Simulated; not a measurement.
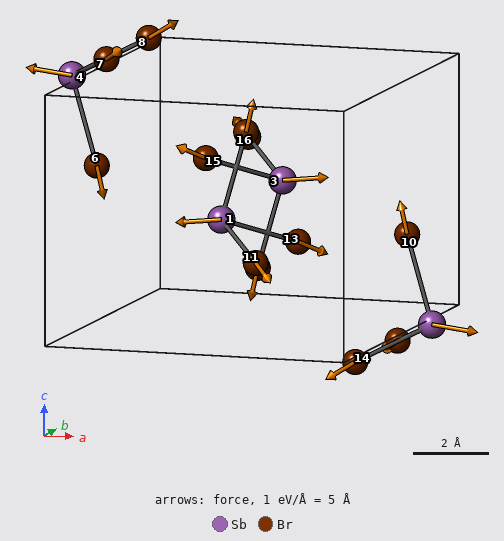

Starting geometry of crystalline SbBr3 (built on the database structure type) with the computed forces as orange arrows. Style: ball-and-stick. Shown: the cell of the calculation, slightly off an axis.

The calculation used an electronic-structure code, DFT, PBE-D3(BJ), plane waves, PAW.

The input:
```yaml
crystal:
  lattice:
    - [8.48625387, 0.0, 0.0]
    - [0.0, 9.94369885, 0.0]
    - [0.0, 0.0, 6.87425072]
  atoms:
    - { symbol: Sb, position: [0.49378261, 0.25, 0.4790739] }
    - { symbol: Sb, position: [0.00621739, 0.75, 0.9790739] }
    - { symbol: Sb, position: [0.50621739, 0.75, 0.5209261] }
    - { symbol: Sb, position: [0.99378261, 0.25, 0.0209261] }
    - { symbol: Br, position: [0.32013263, 0.93403469, 0.63947152] }
    - { symbol: Br, position: [0.07685878, 0.25, 0.66709426] }
    - { symbol: Br, position: [0.17986737, 0.06596531, 0.13947152] }
    - { symbol: Br, position: [0.17986737, 0.43403469, 0.13947152] }
    - { symbol: Br, position: [0.42314122, 0.75, 0.16709426] }
    - { symbol: Br, position: [0.92314122, 0.75, 0.33290574] }
    - { symbol: Br, position: [0.67986737, 0.06596531, 0.36052848] }
    - { symbol: Br, position: [0.82013263, 0.93403469, 0.86052848] }
    - { symbol: Br, position: [0.67986737, 0.43403469, 0.36052848] }
    - { symbol: Br, position: [0.82013263, 0.56596531, 0.86052848] }
    - { symbol: Br, position: [0.32013263, 0.56596531, 0.63947152] }
    - { symbol: Br, position: [0.57685878, 0.25, 0.83290574] }
kpoints:
  mp_grid: { grid: [4, 2, 4] }
hamiltonian:
  xc: pbe
  dispersion: d3bj
scf:
  occupations: { method: fermi_dirac, width: 0.02 }
relax:
  f_tol: 0.005
  cell: {}
```

### What follows when this structure is relaxed?

It isn't relaxed: the largest force vector, on Sb atoms, is 0.27 eV/Å. The final displacements follow the starting forces only in part (cosine between the two patterns 0.77). After 9 accepted moves (10 points after the start) the energy has fallen by 9.9 meV per atom. Largest force component: 0.26 eV/Å at the start, 0.0013 eV/Å at the end. The pressure goes from −0.04 to 0.00 GPa. At 1 point the geometry stayed and the basis and grid were re-selected for the new cell (energy shift of 0.4 meV per atom at most each time). The largest moves relative to the cell, 0.14 Å, are those of Br6, Br9, Br10 and Br16. Br16 goes roughly along [−1 0 1]. By element the largest moves are Br 0.14 Å, Sb 0.12 Å. The volume changes by −9.8 %, with a 8.486 → 8.075 Å (−4.9 %), b 9.944 → 9.623 Å (−3.2 %), c 6.874 → 6.731 Å (−2.1 %). Among the contacts that change: Sb1–Br11 2.551 → 2.590 Å, Sb1–Br16 2.532 → 2.557 Å. Bond angles that change, for instance: Br11–Sb1–Br13 91.7° → 88.3°. The space group stays Pnma (No. 62).

Timing: the PBE-D3(BJ) relaxation behind this (16 atoms in its input) took 2.9 min of wall time on one NVIDIA H100 GPU, with 2 threads of AMD EPYC 7R13 (Zen 3). The host was shared, so the time is rough. The program was a development build.
